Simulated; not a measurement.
# Geometry relaxation, with input and output: YGa2 (part 2 of 2)

Continued. System: YGa2 (P6/mmm, 3 atoms in the cell). Method: DFT PBE, scalar-relativistic, plane waves, PAW, no spin polarisation; cutoff 420 eV, 12×12×10 k-mesh, Gaussian smearing of 0.1 eV. The structure derives from an entry of the Crystallography Open Database. It belongs to a series of runs on one base structure; here: volume × 0.88, shape and atoms relaxed.

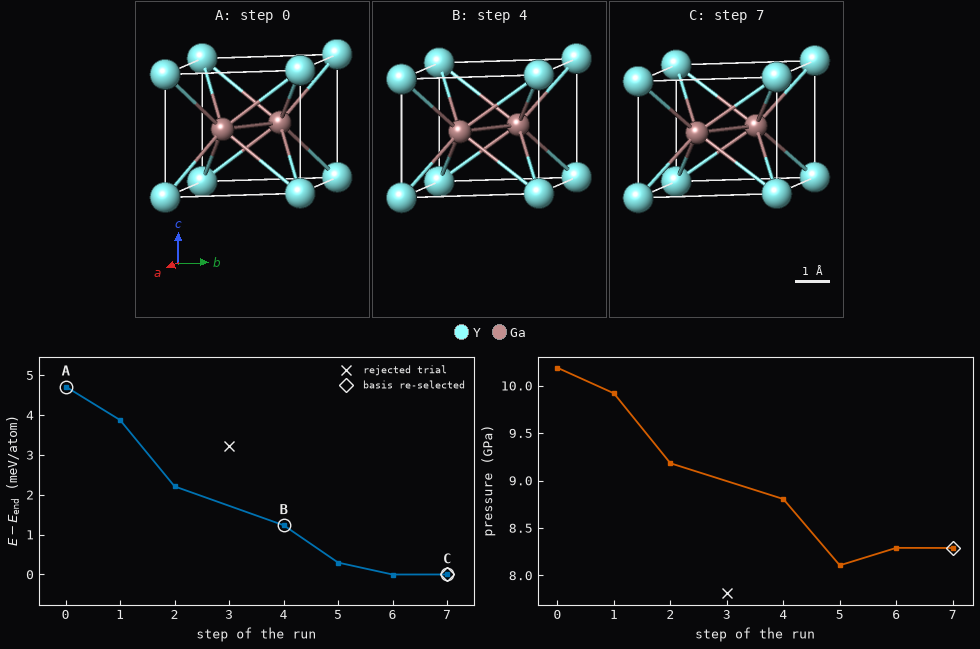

**Figure 1.** Frames of the relaxation (ball-and-stick view of the cell of the calculation, seen slightly off an axis) above the curves, on which the letters mark them (the first geometry is step 0 here and step 1 in the log).

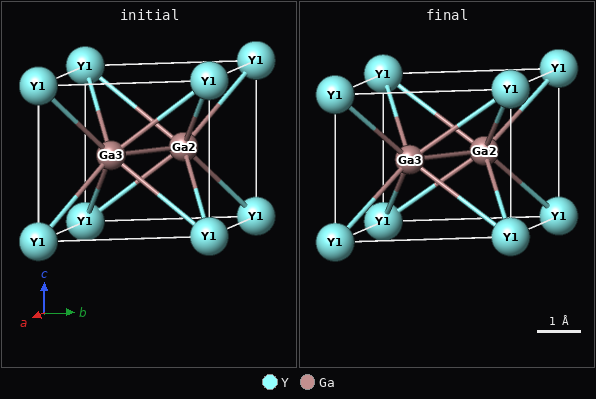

**Figure 2.** Before (left) and after (right) the relaxation, at one scale (ball-and-stick view of the cell of the calculation, seen slightly off an axis). No atom moves by more than 0.005 Å relative to the cell. The drawn cell changes at constant volume: a = b 4.170 → 4.284 Å (+2.7 %), c 3.705 → 3.512 Å (−5.2 %). Among the contacts that change: Ga2–Ga3 2.408 → 2.473 Å, Y1–Ga2 3.038 → 3.033 Å. The space group stays P6/mmm (No. 191). Over 6 geometry steps the energy falls by 4.7 meV per atom. All forces vanish by symmetry, so only the cell relaxes. Pressure: 10.19 GPa at the start and 8.29 GPa at the end. The line search rejected the trial step at point 3 (counted from 0) and went back. A last SCF at the same geometry on a re-selected plane-wave basis shifts the energy by +0.0 meV per atom. (Atoms are counted from 1 in the order of the input.)

```
basis re-selected at this cell: Δ(F+E_penalty+E_count) = +4.041e-6 eV, ΔP = -0.001 GPa vs the last step (what re-selecting the basis moved, of the pressure what is left beyond the Pulay correction that the steps carried, after the strain that the cell walked since its last selection, with what the two solves' SCF thresholds leave and, on support functions, any second-order correction that the steps lacked; it is no measure of the basis error at this ecutwfc). The dense FFT grid was sized anew with the basis: this SCF ran on 30×30×24 points, the steps before it on 30×30×25, so part of this shift can come from that change (see relax.cell in the input reference). This SCF's stress stands 6.04e-2 GPa from its target on what of the cell is left free (relax.cell.stress_tol is 1.00e-1 GPa) and its largest allowed force component is 1.23e-16 eV/Å (relax.f_tol is 1.00e-2 eV/Å): within both
SCF converged after 6 iterations
Free energy (F): -11416.502736 eV
Harris-Foulkes:  -11416.502736 eV  (|F-HF|=1.46e-11)
Internal energy: -11416.498369 eV  (E = F + TS)
E sigma→0 (E₀):  -11416.500553 eV
Entropy (-TS):   -0.004367 eV (-1.456 meV/atom)
Fermi energy:    12.609224 eV
--- Per-component energies (eV) ---
  E_band       = -87.243322
  E_kinetic    = 543.379654
  E_local      = -4093.693925  (includes V_loc(G=0)·N_el)
  E_nonlocal   = 894.997218
  E_hartree    = 1878.353209
  E_xc         = -315.957398
  E_vxc        = -321.042308  (∫ρ·V_xc dr)
  E_paw        = -6798.401199  (= ΣΔE_a)
  E_vpaw       = -867.590051  (= ΣTr[D̂ρ^β])
  E_aug_tail   = -0.000225  (compensation charges beyond the density's cutoff)
  E_ewald      = -3525.175704
  E_smearing   = -0.004367  (= −TS)
  E_closure    = 0.000000  (closes the sum)
  Σ components = -11416.502736   (vs F -11416.502736, Δ=0.00e0)
--- Forces (eV/Å), atoms counted from 1 ---
  atom   1  Y     -0.00000000    -0.00000000     0.00000000
  atom   2  Ga    -0.00000000     0.00000000    -0.00000000
  atom   3  Ga     0.00000000    -0.00000000     0.00000000
  max |Σ_I F_I| component: 3.24e-17 eV/Å
--- Stress (GPa, compression-positive) ---
        8.319544       0.000000      -0.000000
        0.000000       8.319544       0.000000
       -0.000000       0.000000       8.228941
  P = ⅓ Tr σ = 8.2893 GPa (82.893 kbar)
--- Band table (eV; the first three rows and the last of 114) ---
  k-point 0: bands = ["-29.6495", "-9.7242", "-9.7242", "-9.5536", "-2.5536", "-2.4554", "-2.4554", "-2.4142", "-2.4142", "-2.2761", "-2.2761", "-2.1837", "-2.1837", "-2.1604", "2.1674", "10.5070", "10.5070", "12.1928", "12.2980", "14.3421", "15.7997", "15.7997", "16.1911"]
  k-point 1: bands = ["-29.6465", "-9.7191", "-9.7191", "-9.5991", "-2.5473", "-2.4553", "-2.4553", "-2.4182", "-2.4182", "-2.2795", "-2.2795", "-2.1827", "-2.1827", "-2.1538", "2.3017", "10.6283", "10.6283", "11.8895", "12.4057", "14.1554", "14.7564", "14.7564", "17.4061"]
  k-point 2: bands = ["-29.6385", "-9.7157", "-9.7059", "-9.7059", "-2.5310", "-2.4549", "-2.4549", "-2.4285", "-2.4285", "-2.2879", "-2.2879", "-2.1804", "-2.1804", "-2.1365", "2.6858", "10.7835", "10.9881", "10.9881", "12.7290", "13.7581", "13.7581", "14.5532", "17.3534"]
  k-point 113: bands = ["-29.6125", "-9.9656", "-9.7386", "-9.7386", "-2.6973", "-2.5102", "-2.5102", "-2.4994", "-2.3095", "-2.3095", "-2.1506", "-2.1340", "-2.1340", "-1.9739", "5.9088", "5.9088", "10.1682", "10.6526", "10.6526", "15.0727", "16.0747", "16.0747", "17.3414"]
--- Relaxed structure (7 steps of the walk, 6 accepted, 1 SCFs on fresh bases) ---
  F+E_penalty+E_count = -11416.50273618 eV   max|allowed force component| = 1.234e-16 eV/Å   (the final SCF, on the basis selected at the relaxed cell)
  cell:  # Å, volume = 55.8092 Å³
    - [4.283732351145268, 2.965270124953939e-11, -2.043665580390804e-18]
    - [-2.141866175598314, 3.7098210390902175, 1.021832790207639e-18]
    - [-1.8158521435558807e-18, -1.4573725292964915e-32, 3.5118086995122355]
  atoms:
    - { symbol: Y, position: [1.2092137603353457e-33, 2.2478522823706173e-34, -7.418412301374843e-68] }
    - { symbol: Ga, position: [0.33333333333333326, 0.6666666666666666, 0.5] }
    - { symbol: Ga, position: [0.6666666666666666, 0.3333333333333333, 0.5] }
```

### Trajectory as extended XYZ (Å, eV, eV/Å), 8 frames, from step=1 to step=8
```
3
Lattice="4.1703 0.0000 0.0000 -2.0852 3.6116 0.0000 0.0000 0.0000 3.7054" Properties=species:S:1:pos:R:3:forces:R:3 step=1 energy=-11416.48859 pressure_GPa=10.19
Y     0.0000    0.0000    0.0000    0.0000   0.0000   0.0000
Ga    0.0000    2.4077    1.8527    0.0000   0.0000   0.0000
Ga    2.0852    1.2039    1.8527    0.0000   0.0000   0.0000
3
Lattice="4.1843 0.0000 0.0000 -2.0921 3.6237 0.0000 0.0000 0.0000 3.6807" Properties=species:S:1:pos:R:3:forces:R:3 step=2 energy=-11416.49111 pressure_GPa=9.92
Y     0.0000    0.0000    0.0000    0.0000   0.0000   0.0000
Ga    0.0000    2.4158    1.8404    0.0000   0.0000   0.0000
Ga    2.0921    1.2079    1.8404    0.0000   0.0000   0.0000
3
Lattice="4.2236 0.0000 0.0000 -2.1118 3.6578 0.0000 0.0000 0.0000 3.6125" Properties=species:S:1:pos:R:3:forces:R:3 step=3 energy=-11416.49611 pressure_GPa=9.18
Y     0.0000    0.0000    0.0000    0.0000   0.0000   0.0000
Ga    0.0000    2.4385    1.8062    0.0000   0.0000   0.0000
Ga    2.1118    1.2193    1.8062    0.0000   0.0000   0.0000
3
Lattice="4.3305 0.0000 0.0000 -2.1652 3.7503 0.0000 0.0000 0.0000 3.4364" Properties=species:S:1:pos:R:3:forces:R:3 step=4 energy=-11416.49304 pressure_GPa=7.81 accepted=F
Y     0.0000    0.0000    0.0000    0.0000   0.0000   0.0000
Ga    0.0000    2.5002    1.7182    0.0000   0.0000   0.0000
Ga    2.1652    1.2501    1.7182    0.0000   0.0000   0.0000
3
Lattice="4.2465 0.0000 0.0000 -2.1232 3.6776 0.0000 0.0000 0.0000 3.5737" Properties=species:S:1:pos:R:3:forces:R:3 step=5 energy=-11416.49903 pressure_GPa=8.81
Y     0.0000    0.0000    0.0000    0.0000   0.0000   0.0000
Ga    0.0000    2.4517    1.7868    0.0000   0.0000   0.0000
Ga    2.1232    1.2259    1.7868    0.0000   0.0000   0.0000
3
Lattice="4.2998 0.0000 0.0000 -2.1499 3.7238 0.0000 0.0000 0.0000 3.4856" Properties=species:S:1:pos:R:3:forces:R:3 step=6 energy=-11416.50184 pressure_GPa=8.11
Y     0.0000    0.0000    0.0000    0.0000   0.0000   0.0000
Ga    0.0000    2.4825    1.7428    0.0000   0.0000   0.0000
Ga    2.1499    1.2413    1.7428    0.0000   0.0000   0.0000
3
Lattice="4.2837 0.0000 0.0000 -2.1419 3.7098 0.0000 0.0000 0.0000 3.5118" Properties=species:S:1:pos:R:3:forces:R:3 step=7 energy=-11416.50274 pressure_GPa=8.29
Y     0.0000    0.0000    0.0000    0.0000   0.0000   0.0000
Ga    0.0000    2.4732    1.7559    0.0000   0.0000   0.0000
Ga    2.1419    1.2366    1.7559    0.0000   0.0000   0.0000
3
Lattice="4.2837 0.0000 0.0000 -2.1419 3.7098 0.0000 0.0000 0.0000 3.5118" Properties=species:S:1:pos:R:3:forces:R:3 step=8 energy=-11416.50274 pressure_GPa=8.29
Y     0.0000    0.0000    0.0000    0.0000   0.0000   0.0000
Ga    0.0000    2.4732    1.7559    0.0000   0.0000   0.0000
Ga    2.1419    1.2366    1.7559    0.0000   0.0000   0.0000
```

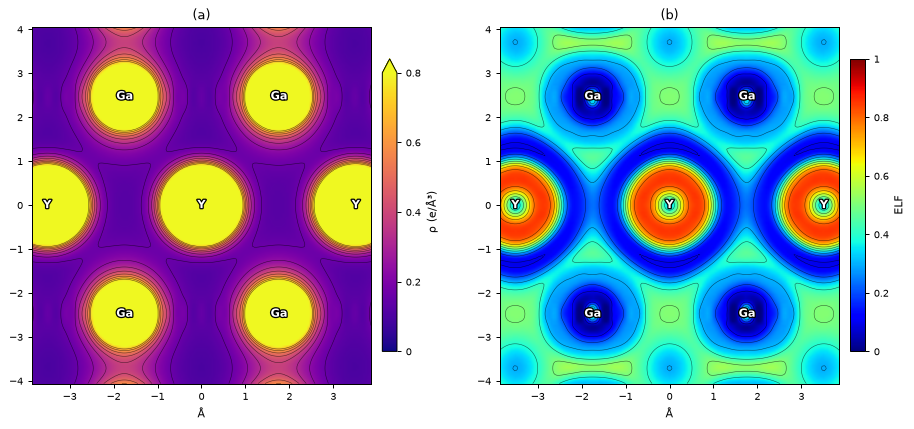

**Figure 3.** (a) valence pseudo-density; (b) electron localisation function on the (110) plane of the conventional cell. The plane passes through Y and Ga nuclei. Y–Ga (3.03 Å): ρ is about 0.16 e/Å³ halfway; the ELF is about 0.20 at the midpoint (no shared electron pair). Away from the nuclei the density in this plane falls to 0.1 e/Å³ at its lowest. The strong features right at Y lie inside the PAW spheres (semicore, d or f shells) and say nothing about bonding. In a PAW calculation such maps are meaningful between the atoms, not at the nuclei.

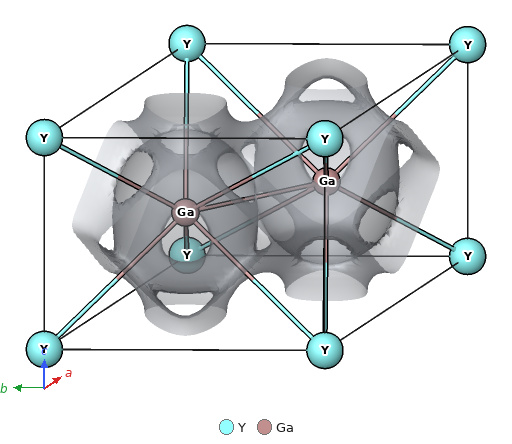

**Figure 4.** Isosurface of the ELF at 0.4 (grey), seen at an oblique angle. Only the valence region is drawn (cores and ρ < 0.01 e/Å³ removed). Sticks mark near contacts. The outline is the cell set on symmetry axes. The ELF exceeds this value in one network that runs through the whole crystal, counted in one cell of 3 atoms. Profiles from the grid: Ga–Ga (2.47 Å): the ELF is about 0.50 at the midpoint (no localised pair between them). Y–Ga (3.03 Å): the ELF is about 0.20 at the midpoint (no shared electron pair).

The run was set up as follows.

### Input
```yaml
crystal:
  lattice:
    - [4.1703094745, 0.0, 0.0]
    - [-2.0851547373, 3.6115939466, 0.0]
    - [0.0, 0.0, 3.7054327632]
  atoms:
    - { symbol: "Y", position: [0.0, 0.0, 0.0] }
    - { symbol: Ga, position: [0.3333333333, 0.6666666667, 0.5] }
    - { symbol: Ga, position: [0.6666666667, 0.3333333333, 0.5] }
basis:
  ecutwfc: 420
kpoints:
  mp_grid: { grid: [12, 12, 10] }
hamiltonian:
  xc: pbe
scf:
  occupations: { method: gaussian, width: 0.1 }
output:
  forces: true
  stress: true
  eigenvalues: true
  write_density: true
  write_potential: true
  elf: true
  volumetric_format: npy
relax:
  adjacent_minimum: "off"
  f_tol: 0.01
  max_steps: 30
  cell: { stress_tol: 0.1, fix: [volume] }
```

Launch command:
```bash
dft run input.yaml --threads 1 --pin off --max-ram 2560MiB --backend cpu --events-out ev --progress --plain --runs-dir out
```

### Results in brief

- outcome: converged
- space group (tolerance 0.01 Å): P6/mmm (191)
- electrons treated: 37
- free energy: −11416.5027 eV
- Fermi energy: 12.609 eV
- gap on the k-point mesh: none (metallic)
- pressure: 8.29 GPa
- final volume: 55.81 Å³
- largest force (length of the vector) at the end: under 0.001 eV/Å
- final cell: a = 4.284 Å, b = 4.284 Å, c = 3.512 Å, α = 90.00°, β = 90.00°, γ = 120.00°
- hardware: 1 thread of Intel Xeon @ 2.50GHz (Skylake/Cascade Lake), 128 GiB of memory available, shared host
- wall time: 1.8 min
- peak memory: 0.57 GiB

The cell is under a pressure of 8.3 GPa at this level, so it is not at its volume of zero pressure.
